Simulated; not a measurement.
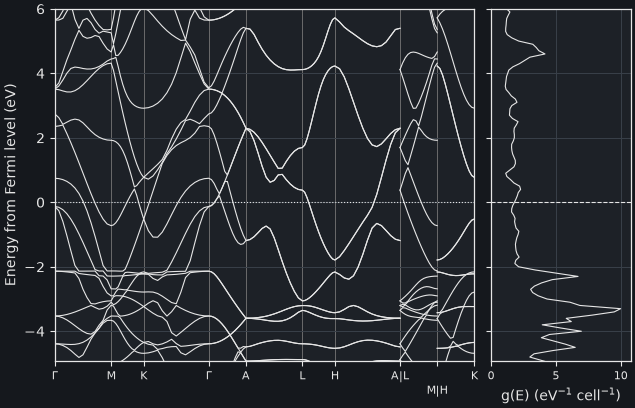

Band structure and density of states. Energies are counted from the Fermi level.

**Which system does the plot belong to?**
A. SbPt, space group P6_3/mmc (No. 194), 4 atoms in the cell; r2SCAN
B. Sc₂Co, space group I4/mcm (No. 140), 6 atoms in the cell; PBE, no spin polarisation
C. TiNi, space group P4/mmm (No. 123), 2 atoms in the cell; PBE, no spin polarisation

A. A metal: 4 bands cross the Fermi level along this path. Bands cross the Fermi level on Γ–M, M–K, K–Γ, Γ–A, L–H, H–A and L–M, and not on A–L and H–K. At K the nearest levels lie 0.52 eV below and 0.77 eV above the Fermi level. A hexagonal (primitive) lattice: the path Γ–M–K–Γ–A–L–H–A|L–M|H–K runs through the special points of its Brillouin zone.

Method: DFT r2SCAN, scalar-relativistic, plane waves, PAW, no spin polarisation, 12×12×8 k mesh, 500 eV cutoff.

Spin-orbit coupling is left out, which matters for Pt.

Timing: 3 timed runs behind this (inputs of 2 to 6 atoms) needed 26 s to 2.2 min of wall time each, on one thread of Intel Xeon Platinum 8488C (Sapphire Rapids), where recorded. Some hosts were shared, so the times are rough. The program was a development build.
